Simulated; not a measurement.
System: Te.

The calculation's input:

```
crystal:
  lattice:
    - [3.7326846881, -2.1828215534, 0.0]
    - [3.7326846881, 2.1828215534, 0.0]
    - [0.0, 0.0, 9.5904618158]
  atoms:
    - { symbol: Te, position: [0.8269763038, 0.1730236962, 0.1227686182] }
    - { symbol: Te, position: [0.6730236962, 0.3269763038, 0.6227686182] }
    - { symbol: Te, position: [0.1730236962, 0.8269763038, 0.8772313818] }
    - { symbol: Te, position: [0.3269763038, 0.6730236962, 0.3772313818] }
basis:
  ecutwfc: 420
kpoints:
  mp_grid: { grid: [12, 12, 6] }
hamiltonian:
  xc: pbesol
scf:
  occupations: { method: gaussian, width: 0.1 }
output:
  forces: true
  stress: true
  eigenvalues: true
  write_density: true
  write_potential: true
  elf: true
  volumetric_format: npy
relax:
  adjacent_minimum: "off"
  f_tol: 0.01
  max_steps: 60
  cell: { stress_tol: 0.1 }
```

Run with:

```sh
dft run input.yaml --threads 1 --pin off --max-ram 2560MiB --backend cpu --events-out ev --progress --plain --runs-dir out
```

The fields are those of the relaxed geometry.

Space group Fmmm.

Computed with an electronic-structure code, DFT PBEsol, scalar-relativistic, plane waves, PAW.

### Predict the valence pseudo-density and electron localisation function between the atoms.

Te–Te (2.97 Å): ρ is about 0.31 e/Å³ halfway; the ELF peaks at about 0.50 in the valence shell of Te, 1.3 Å from its nucleus, and is about 0.50 at the midpoint.

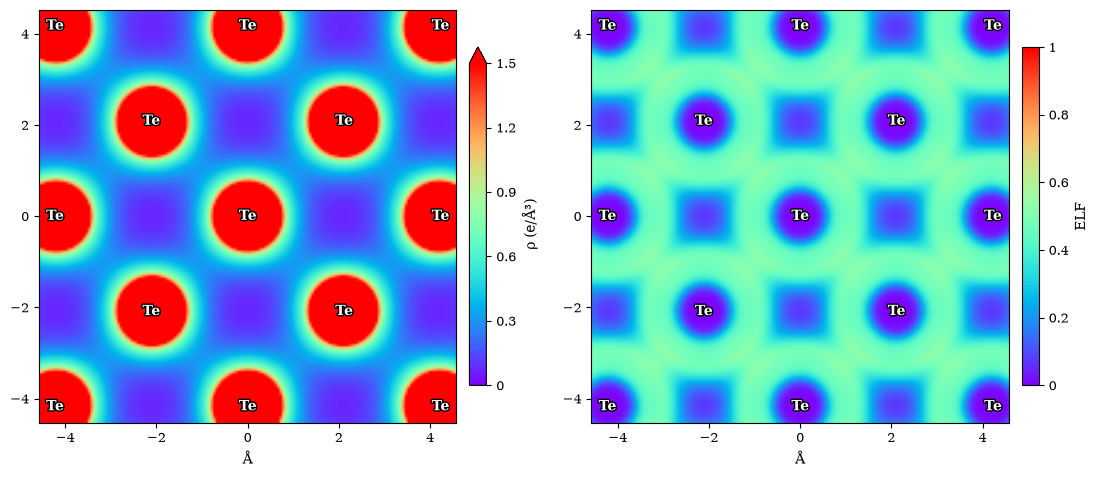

Computed valence pseudo-density and electron localisation function on the (110) plane of the calculation cell, in this order. 

In a PAW calculation such maps are meaningful between the atoms, not at the nuclei.

Cost: the PBEsol cell relaxation behind this (4 atoms in its input) took 2.9 min of wall time on one thread of Intel Xeon 6975P-C (Granite Rapids), with a peak memory of 0.94 GiB. The host was shared, so the time is rough. The program was a development build.
